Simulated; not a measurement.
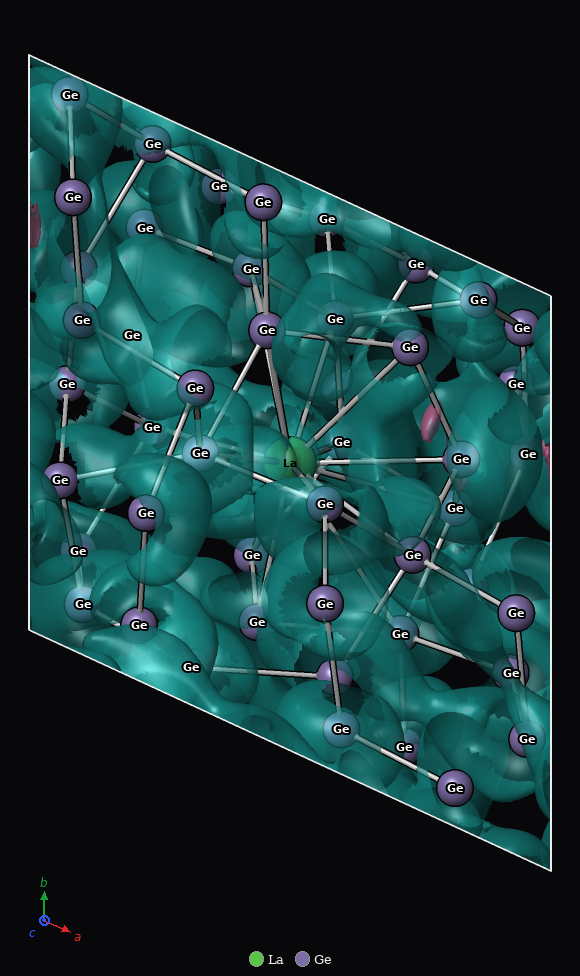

Figure. La on a germanium site in Ge (48-site supercell, charge −1 at the neutral defect's positions). Change of density from the neutral defect, for each electron added, positive where density is gained: teal surfaces at +0.0015 and pink ones at −0.0015 1/Å³, in the supercell (defect at the centre) seen along the c axis (the regions close to the nuclei are left out). Cores are masked to 1.0 Å (La) and 0.8 Å (Ge).

Host space group P4_32_12; k mesh 2×2×2, Gaussian smearing of 0.05 eV; spin-polarised; the charge is compensated by a uniform background, with no correction for the cell's size. The whole host distorts in the relaxation (its database cell isn't a minimum at this level), so more than the defect changes. The La atom has relaxed 0.8 Å away from where it was put; distances are from its end position. The defect started at one place with small seeded moments; other sites and spin states weren't tried.

Computed with an electronic-structure code, DFT PBE, scalar-relativistic, plane waves, PAW.

In a PAW calculation such maps are meaningful between the atoms, not at the nuclei.

### Does the defect hold the charge?

The map is the change of the whole density, so it holds the host's screening as well as the carrier: under 10 % of it stands above the even share that like atoms far from the site hold, and about 25 % lies on the ten atoms within 3.5 Å of the site, out of 48. Shares are sums over atomic cells sized by the Bader volumes. Neither charge state keeps a moment in this calculation; in the one with an odd electron count both spins share partly filled bands, which isn't shown to be the ground state. The charged cell has no gap at its Fermi level and the moment changes by less than the charge: the charge is exchanged largely with partly filled bands or levels, so in this small cell it isn't a clean charge state of the defect, whatever the isolated defect does. The neutral cell has no gap at its Fermi level: its highest electrons sit in a partly filled band, so moments needn't be whole; PBE's narrow gaps, its spreading of carriers and the small cell can add to this.

Time and hardware: 4 timed runs behind this (inputs of 48 atoms) took 17 s to 19 min of wall time each, on 8 threads of Arm Neoverse V2. Launch command: `dft run input.yaml --threads 8 --pin off --max-ram 16384MiB --backend cpu --events-out ev --progress --plain --runs-dir out`. The machines were shared, and the program was a development build.
